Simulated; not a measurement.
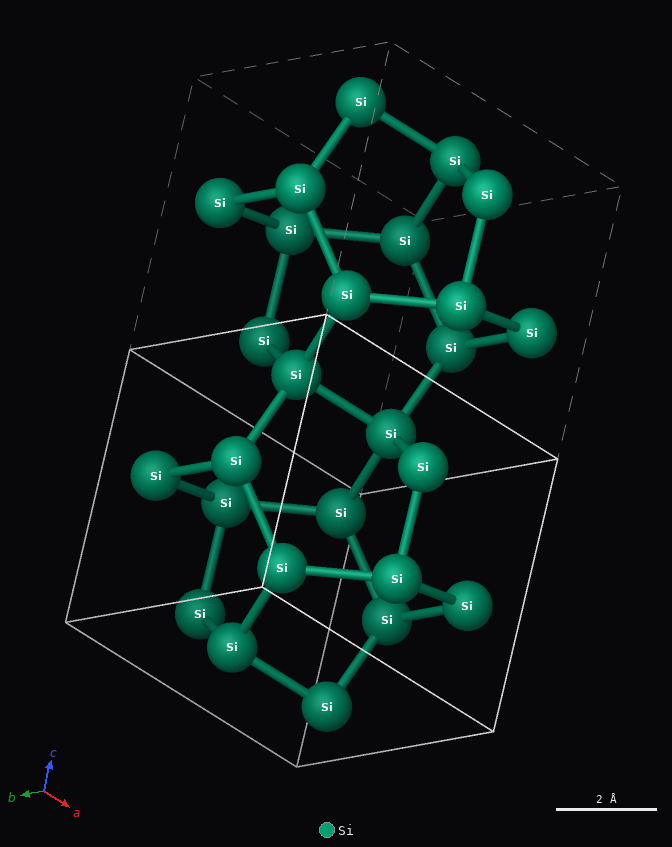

View from a general direction, drawn as a ball-and-stick model. Solid lines give the simulation cell, repeated here 1×1×2 times.

Input for the calculation:
```yaml
crystal:
  lattice:
    - [-3.2836945433, 3.2836945433, 3.2344391252]
    - [3.2836945433, -3.2836945433, 3.2344391252]
    - [3.2836945433, 3.2836945433, -3.2344391252]
  atoms:
    - { symbol: Si, position: [0.2044837085, 0.2044837085, 0.2044837085] }
    - { symbol: Si, position: [0.5, 0.0, 0.2955162915] }
    - { symbol: Si, position: [0.2955162915, 0.5, 0.0] }
    - { symbol: Si, position: [0.0, 0.2955162915, 0.5] }
    - { symbol: Si, position: [0.7955162915, 0.7955162915, 0.7955162915] }
    - { symbol: Si, position: [0.5, 0.0, 0.7044837085] }
    - { symbol: Si, position: [0.7044837085, 0.5, 0.0] }
    - { symbol: Si, position: [0.0, 0.7044837085, 0.5] }
basis:
  ecutwfc: 420
kpoints:
  mp_grid: { grid: [8, 8, 8] }
hamiltonian:
  xc: lda
scf:
  occupations: { method: gaussian, width: 0.15 }
output:
  forces: true
  stress: true
  eigenvalues: true
```
Run as:
```sh
dft run input.yaml --threads 2 --pin off --max-ram 5120MiB --backend cpu --events-out ev --progress --plain --runs-dir out
```

The calculation used DFT LDA, scalar-relativistic, plane waves, PAW, with a basis cut at 420 eV, 8×8×8 k-mesh, Gaussian smearing of 0.15 eV, no spin polarisation.

Question: Classify it as metallic or gapped, with the value.

Answer: No gap: in this calculation bands cross the Fermi level.

Question: State the hydrostatic pressure.

Answer: The computed pressure is 1.6 GPa (compressed: it would expand). The stress isn't hydrostatic: its largest component is 3.2 GPa in size.

The structure comes from a structure as deposited in the Crystallography Open Database. The cell was then strained or its atoms displaced on purpose. It was the input of a calculation with the program.

The LDA single point behind this (8 atoms in its input) took 24 s of wall time on 2 threads of AMD EPYC (Zen 3), with a peak memory of 0.54 GiB. The host was shared, and the program was a development build.
